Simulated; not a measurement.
**Mending a single-point calculation on TaN**

System: TaN (2 atoms in the cell).
Method of run 1: DFT, PBEsol, plane waves, PAW.

The structure derives from an entry of the Crystallography Open Database. Text and figures count atoms from 1; the logs count them from 0 in places.

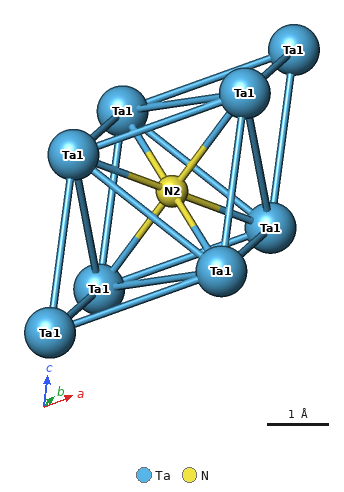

The structure as given in the input (ball-and-stick view of the reduced cell, seen slightly off an axis; atoms are numbered from 1 in the order of the input). Near neighbours in the crystal (not all of them lie inside the picture): Ta has 6 N at 2.19 to 2.20 Å and 12 Ta at 3.07 to 3.14 Å; N has 6 Ta at 2.19 to 2.20 Å.

**Input, run 1**
```yaml
crystal:
  lattice:
    - [3.1393031393, -3.69e-08, -0.0006334289]
    - [-1.5696516016, 2.7187163241, 0.0]
    - [1.5691506159, 0.9059495305, 2.4746518319]
  atoms:
    - { symbol: Ta, position: [0.0, 0.0, 0.0] }
    - { symbol: "N", position: [0.0, 0.5, 0.5] }
basis:
  ecutwfc: 420
kpoints:
  mp_grid: { grid: [12, 12, 14] }
hamiltonian:
  xc: pbesol
scf:
  occupations: { method: gaussian, width: 0.1 }
  max_iter: [1, 2]
output:
  forces: true
  eigenvalues: true
  stress: true
```

Command:
```bash
dft run input.yaml --threads 2 --pin off --max-ram 5120MiB --backend cpu --events-out ev --progress --plain --runs-dir out
```

Hardware: 2 threads of Arm Neoverse V2, 128 GiB of memory available, shared host.

**Output (run 1)**
```
Error: YAML parse error: error: line 17 column 13: expected string scalar
  --> <input>:17:13
   |
15 | scf:
16 |   occupations: { method: gaussian, width: 0.1 }
17 |   max_iter: [1, 2]
   |             ^ expected string scalar
18 | output:
19 |   forces: true
   |
```

**Diagnose this run and give a change of the input that cures it.**

A setting was made wrong on purpose: a value of the wrong type. The program refused the input: “YAML parse error: error: line 17 column 13: expected string scalar --> <input>:17:13 | 15 | scf: 16 | occupations: { method: gaussian, width: 0.1 } 17 | max_iter: [1, 2] | ^ expected string scalar 18 | output: 19 | forces: true |”

A run of the same system that converges differs from this input as follows (lines with − go, lines with + come):
```diff
-  max_iter: [1, 2]
```

**Output, shortened to warnings, some set-up lines, iterations and results (run 2)**
```
Basis set: ecut = 420 eV, 411 PW (Γ), exchange–correlation on 48×48×48 points (8 copies of the dense FFT grid, shifted against one another)
Symmetry: 4 space group operations
k-points: 554 of 2016
Initial density: superposition of atomic densities (neutral atoms: chi_scale 0, normalization atom), corrected by the library's trained network
[...]
SCF iter   1: F=—  HF=-10187.065274 eV  |F-HF|=—  |Δ(HF+E_count)|=         —  Δρ=1.41e-2  dr2=4.31e-2  ethr=1.77e-3  ⟨swp⟩=5.6  Hψ=84997  notcnv=0  defer=367
SCF iter   2: F=—  HF=-10187.059221 eV  |F-HF|=—  |Δ(HF+E_count)|=   6.05e-3  Δρ=9.19e-3  dr2=2.00e-2  ethr=2.40e-4  ⟨swp⟩=1.0  Hψ=13850  notcnv=0  defer=367
SCF iter   3: F=—  HF=-10187.054415 eV  |F-HF|=—  |Δ(HF+E_count)|=   4.81e-3  Δρ=8.92e-4  dr2=1.24e-4  ethr=1.11e-4  ⟨swp⟩=2.1  Hψ=9881  notcnv=0  defer=368
SCF iter   4: F=—  HF=-10187.054349 eV  |F-HF|=—  |Δ(HF+E_count)|=   6.61e-5  Δρ=1.12e-4  dr2=3.29e-6  ethr=6.91e-7  ⟨swp⟩=2.4  Hψ=12734  notcnv=0  defer=368
SCF iter   5: F=—  HF=-10187.054347 eV  |F-HF|=—  |Δ(HF+E_count)|=   1.86e-6  Δρ=1.47e-5  dr2=1.88e-8  ethr=1.83e-8  ⟨swp⟩=2.8  Hψ=12330  notcnv=0  defer=368
SCF iter   6: F=-10187.054347 eV  HF=-10187.054347 eV  |F-HF|=2.44e-10  |Δ(HF+E_count)|=   3.17e-9  Δρ=1.91e-6  dr2=1.44e-10  ethr=1.05e-10  ⟨swp⟩=6.0  Hψ=41022  notcnv=0
SCF 1 converged in 6 iterations: F = -10187.054347 eV  dr2 = 1.44e-10
SCF converged after 6 iterations
Free energy (F): -10187.054347 eV
Harris-Foulkes:  -10187.054347 eV  (|F-HF|=2.44e-10)
Internal energy: -10187.049980 eV  (E = F + TS)
E sigma→0 (E₀):  -10187.052164 eV
Entropy (-TS):   -0.004367 eV (-2.183 meV/atom)
Fermi energy:    21.677782 eV
--- Per-component energies (eV) ---
  E_band       = -44.141220
  E_kinetic    = 500.945008
  E_local      = -580.247359  (includes V_loc(G=0)·N_el)
  E_nonlocal   = 62.836212
  E_hartree    = 194.737848
  E_xc         = -278.218577
  E_vxc        = -282.111258  (∫ρ·V_xc dr)
  E_paw        = -8395.493265  (= ΣΔE_a)
  E_vpaw       = -135.039707  (= ΣTr[D̂ρ^β])
  E_aug_tail   = 0.000202  (compensation charges beyond the density's cutoff)
  E_ewald      = -1691.851794
  E_core_change = 0.241745  (= ΣΔE_core)
  E_smearing   = -0.004367  (= −TS)
  E_closure    = 0.000000  (closes the sum)
  Σ components = -10187.054347   (vs F -10187.054347, Δ=0.00e0)
--- Forces (eV/Å), atoms counted from 1 ---
  atom   1  Ta     0.00000000     0.00000000     0.00000000
  atom   2  N      0.00000000     0.00000000     0.00000000
  max |Σ_I F_I| component: 0.00e0 eV/Å
--- Stress (GPa, compression-positive) ---
       -4.407004       0.058881      -0.040494
        0.058881      -4.474995      -0.023379
       -0.040494      -0.023379      -0.033208
  P = ⅓ Tr σ = -2.9717 GPa (-29.717 kbar)
```

**The two runs side by side**

| quantity | run 1 | run 2 |
| --- | --- | --- |
| outcome | refused | converged |
| free energy per atom (eV) | – | −5093.5272 |
| gap on the mesh (eV) | – | 0.00 |
| pressure (GPa) | – | −2.97 |
| volume per atom (Å³) | – | 10.56 |
| largest force (eV/Å) | – | 0.000 |
| SCF iterations | – | 6 |
| irreducible k-points | – | 554 |
| plane waves at Γ | – | 411 |

Notes on run 2: Spin–orbit coupling is left out, which matters for Ta.
